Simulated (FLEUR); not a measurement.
# TiRh: 5 runs along one coordinate

System: TiRh (P4/mmm, 2 atoms in the cell).
Method: Kohn-Sham DFT of a periodic cell, r2SCAN, all-electron, no spin polarisation (FLEUR MaX-R8.1 (later development tree)).

The 5 runs differ only in the geometry, by an even scaling of the cell at fixed fractional positions. The structure derives from an entry of the Crystallography Open Database.

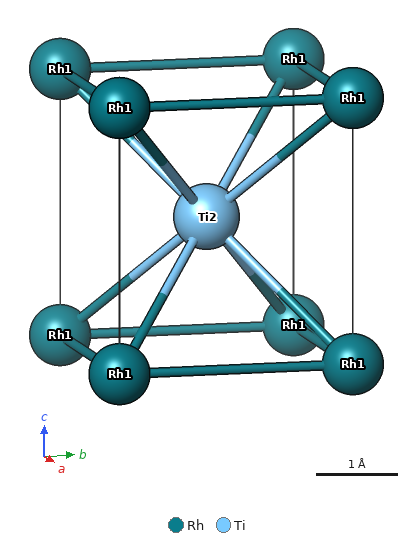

Figure 1. The structure of run 3 (ball-and-stick view of the cell of the calculation, seen slightly off an axis; atoms are numbered from 1 in the order of the input).

### Input of run 3
```
<?xml version="1.0" encoding="UTF-8" standalone="no"?>
<fleurInput fleurInputVersion="0.39">
   <comment>
      TiRh                                                                                                
   </comment>
   <calculationSetup>
      <cutoffs Kmax="4.67" Gmax="14.5" GmaxXC="14.5" numbands="0"/>
      <scfLoop itmax="80" minDistance="0.0001" maxIterBroyd="30" imix="Anderson" alpha="0.05" precondParam="0.0" spinf="2.0" sdNocoIR="T"/>
      <coreElectrons ctail="F" frcor="F" kcrel="0" coretail_lmax="0"/>
      <xcFunctional name="LibXC" relativisticCorrections="F">
         <LibXCName exchange="mgga_x_r2scan" correlation="mgga_c_r2scan"/>
         <AuxGGA exchange="117" correlation="130"/>
      </xcFunctional>
      <magnetism jspins="1"/>
      <soc l_soc="F" theta="0.0" phi="0.0" spav="F"/>
      <expertModes spex="0" secvar="F"/>
      <geometryOptimization l_f="F" forcealpha="1.0" forcemix="BFGS" epsdisp="0.00001" epsforce="0.00001"/>
      <ldaU l_linMix="F" mixParam="0.05" spinf="1.0"/>
   </calculationSetup>
   <cell>
      <bzIntegration valenceElectrons="29.0" mode="hist" fermiSmearingEnergy="0.00183747">
         <kPointListSelection listName="default-1"/>
         <!-- k-points included here -->
         <xi:include xmlns:xi="http://www.w3.org/2001/XInclude" href="kpts.xml"> </xi:include>
      </bzIntegration>
      <!-- symmetry operations included here -->
      <xi:include xmlns:xi="http://www.w3.org/2001/XInclude" href="sym.xml"> </xi:include>
      <bulkLattice scale="1.0000000000">
         <bravaisMatrix>
            <row-1>    5.6465016603047999     0.0000000000000000     0.0000000000000000</row-1>
            <row-2>    0.0000000000000000     5.6465016603047999     0.0000000000000000</row-2>
            <row-3>    0.0000000000000000     0.0000000000000000     6.3305825174099999</row-3>
         </bravaisMatrix>
      </bulkLattice>
   </cell>
   <atomSpecies>
      <species name="Rhodium (Rh)" element="Rh" atomicNumber="45">
         <mtSphere radius="2.47" gridPoints="843" logIncrement="0.015"/>
         <atomicCutoffs lmax="10" lnonsphr="10"/>
         <electronConfig flipSpins="F">
            <coreConfig>(1s1/2) (2s1/2) (2p1/2) (2p3/2) (3s1/2) (3p1/2) (3p3/2) (3d3/2) (3d5/2)</coreConfig>
            <valenceConfig>(4s1/2) (4p1/2) (4p3/2) (5s1/2) (4d3/2) (4d5/2)</valenceConfig>
            <stateOccupation state="(5s1/2)" spinUp="0.500000" spinDown="0.500000"/>
            <stateOccupation state="(4d3/2)" spinUp="1.600000" spinDown="1.600000"/>
            <stateOccupation state="(4d5/2)" spinUp="2.400000" spinDown="2.400000"/>
         </electronConfig>
         <energyParameters s="5" p="5" d="4" f="4"/>
         <lo type="SCLO" l="0" n="4" eDeriv="0"/>
         <lo type="SCLO" l="1" n="4" eDeriv="0"/>
         <lo type="SCLO" l="1" n="4" eDeriv="1"/>
         <lo type="SCLO" l="2" n="4" eDeriv="2"/>
         <lo type="SCLO" l="3" n="4" eDeriv="2"/>
      </species>
      <species name="Titanium (Ti)" element="Ti" atomicNumber="22">
         <mtSphere radius="2.1" gridPoints="717" logIncrement="0.017"/>
         <atomicCutoffs lmax="9" lnonsphr="9"/>
         <electronConfig flipSpins="F">
            <coreConfig>(1s1/2) (2s1/2) (2p1/2) (2p3/2)</coreConfig>
            <valenceConfig>(3s1/2) (3p1/2) (3p3/2) (4s1/2) (3d3/2) (3d5/2)</valenceConfig>
            <stateOccupation state="(3d3/2)" spinUp="0.400000" spinDown="0.400000"/>
            <stateOccupation state="(3d5/2)" spinUp="0.600000" spinDown="0.600000"/>
         </electronConfig>
         <energyParameters s="4" p="4" d="3" f="4"/>
         <lo type="SCLO" l="0" n="3" eDeriv="0"/>
         <lo type="SCLO" l="1" n="3" eDeriv="0"/>
         <lo type="SCLO" l="1" n="3" eDeriv="1"/>
         <lo type="SCLO" l="2" n="3" eDeriv="2"/>
         <lo type="SCLO" l="3" n="4" eDeriv="2"/>
      </species>
   </atomSpecies>
   <atomGroups>
      <atomGroup species="Rhodium (Rh)">
         <relPos label="                   1">.0000000000 .0000000000 .0000000000</relPos>
         <force calculate="T" relaxXYZ="TTT"/>
      </atomGroup>
      <atomGroup species="Titanium (Ti)">
         <relPos label="                   2">1.000/2.000 1.000/2.000 1.000/2.000</relPos>
         <force calculate="T" relaxXYZ="TTT"/>
      </atomGroup>
   </atomGroups>
   <output dos="F" band="F" slice="F">
      <checks vchk="F" cdinf="F"/>
      <bandDOS minEnergy="-.5*Htr" maxEnergy="0.5*Htr" sigma="0.015" storeEVData="T"/>
      <vacuumDOS vacdos="F" integ="F" star="F" nstars="0" locx1="0.0" locy1="0.0" locx2="0.0" locy2="0.0" nstm="0" tworkf="0.0"/>
      <unfoldingBand unfoldBand="F" supercellX="1" supercellY="1" supercellZ="1"/>
      <plotting iplot="0" polar="F">
         <plot TwoD="T" vec1="  1.0  0.0  0.0" vec2="  0.0  1.0  0.0" vec3="  0.0  0.0  1.0" zero="  0.0  0.0  0.0" file="plot"/>
      </plotting>
      <chargeDensitySlicing numkpt="0" minEigenval="0.0" maxEigenval="0.0" nnne="0" pallst="F"/>
      <specialOutput eonly="F"/>
      <moessbauerParams electricFieldGradient="T" isomerShift="T" coreHyperfine="T" valenceHyperfine="T"/>
      <magneticCircularDichroism mcd="F" energyLo="-10.0" energyUp="0.0"/>
   </output>
  <!-- We include the file relax.xml here to enable relaxations (see documentation) -->
  <xi:include xmlns:xi="http://www.w3.org/2001/XInclude" href="relax.xml"> <xi:fallback/> </xi:include>
</fleurInput>
```

Command:
```bash
inpgen -f crystal.txt -profile fastHighL; fleur_MPI
```

Lattice vectors (Å) and fractional positions of run 3:
```
   2.988000    0.000000    0.000000
   0.000000    2.988000    0.000000
   0.000000    0.000000    3.350000
Rh  0.000000  0.000000  0.000000
Ti  0.500000  0.500000  0.500000
```

Run 2 has the same physical settings and fractional positions; its lattice vectors (Å) are:
```
   2.947617    0.000000    0.000000
   0.000000    2.947617    0.000000
   0.000000    0.000000    3.304724
```

### Results, with one run withheld

| run | volume per atom (Å³) | free energy per atom, from the lowest run given (meV) |
| --- | --- | --- |
| 1 | 14.057 | 19.25 |
| 2 | 14.356 | ? |
| 3 | 14.955 | 0.00 |
| 4 | 15.553 | 24.59 |
| 5 | 15.852 | 45.87 |

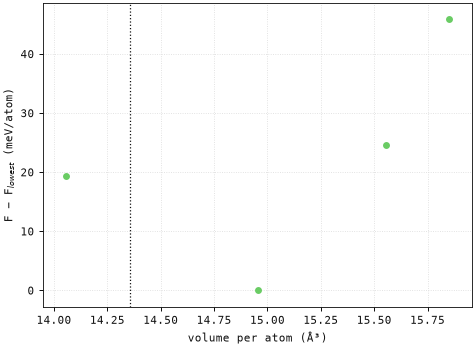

Figure 2. Free energy per atom of the runs given; the dotted line marks run 2.

Fit the runs given and predict run 2.

A quadratic polynomial in V^(−2/3) (the Birch–Murnaghan form), fitted to the 4 runs given, misses them by at most 0.05 meV per atom. With x = V^(−2/3) − 0.16385 Å⁻², it reads F = 2.8939 − 3889.2 x + 7.6244e+05 x² (meV per atom). At run 2 it gives 4.32 meV per atom, and the run itself gives 4.21. The fit has its minimum at 14.732 Å³ per atom, where V d²F/dV² gives 204 GPa. Cell shape and fractional positions are held, so this is the stiffness under even scaling; the relaxed bulk modulus wasn't computed.

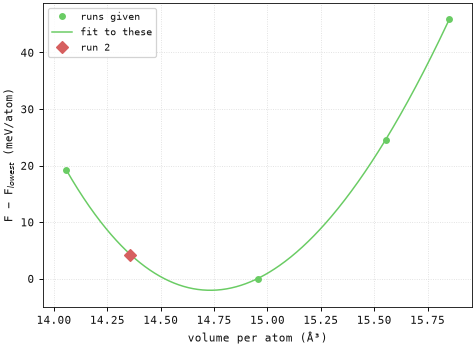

Figure 3. The fit and the withheld run.

### End of the output (run 2)
```
[...]
The functional 'Perdew, Burke & Ernzerhof' is a correlation functional, it belongs to the 'GGA' family and is defined in the reference(s):
[1] J. P. Perdew, K. Burke, and M. Ernzerhof.,  Phys. Rev. Lett. 77, 3865 (1996)
[2] J. P. Perdew, K. Burke, and M. Ernzerhof.,  Phys. Rev. Lett. 78, 1396 (1997)
 Using same functional for VXC and EXC

 Iteration:    14   Distance:       0.00058778 me/bohr^3
The functional 'Hammer, Hansen, and Norskov' is an exchange functional, it belongs to the 'GGA' family and is defined in the reference(s):
[1] B. Hammer, L. B. Hansen, and J. K. Nørskov.,  Phys. Rev. B 59, 7413 (1999)
The functional 'Perdew, Burke & Ernzerhof' is a correlation functional, it belongs to the 'GGA' family and is defined in the reference(s):
[1] J. P. Perdew, K. Burke, and M. Ernzerhof.,  Phys. Rev. Lett. 77, 3865 (1996)
[2] J. P. Perdew, K. Burke, and M. Ernzerhof.,  Phys. Rev. Lett. 78, 1396 (1997)
 Using same functional for VXC and EXC

 Iteration:    15   Distance:       0.00093750 me/bohr^3
The functional 'Hammer, Hansen, and Norskov' is an exchange functional, it belongs to the 'GGA' family and is defined in the reference(s):
[1] B. Hammer, L. B. Hansen, and J. K. Nørskov.,  Phys. Rev. B 59, 7413 (1999)
The functional 'Perdew, Burke & Ernzerhof' is a correlation functional, it belongs to the 'GGA' family and is defined in the reference(s):
[1] J. P. Perdew, K. Burke, and M. Ernzerhof.,  Phys. Rev. Lett. 77, 3865 (1996)
[2] J. P. Perdew, K. Burke, and M. Ernzerhof.,  Phys. Rev. Lett. 78, 1396 (1997)
 Using same functional for VXC and EXC

 Iteration:    16   Distance:       0.00023696 me/bohr^3
The functional 'Hammer, Hansen, and Norskov' is an exchange functional, it belongs to the 'GGA' family and is defined in the reference(s):
[1] B. Hammer, L. B. Hansen, and J. K. Nørskov.,  Phys. Rev. B 59, 7413 (1999)
The functional 'Perdew, Burke & Ernzerhof' is a correlation functional, it belongs to the 'GGA' family and is defined in the reference(s):
[1] J. P. Perdew, K. Burke, and M. Ernzerhof.,  Phys. Rev. Lett. 77, 3865 (1996)
[2] J. P. Perdew, K. Burke, and M. Ernzerhof.,  Phys. Rev. Lett. 78, 1396 (1997)
 Using same functional for VXC and EXC

 Iteration:    17   Distance:       0.00007620 me/bohr^3

 ********************************************************************
 Run finished successfully
 Stop message:
   all done
 ********************************************************************
```

Cost: 5 timed runs behind this (r2SCAN equation of state; inputs of 2 atoms) took 93 s to 2.1 min of wall time each (median 1.8 min), on one thread of Arm Neoverse V1. The hosts were shared with other jobs.
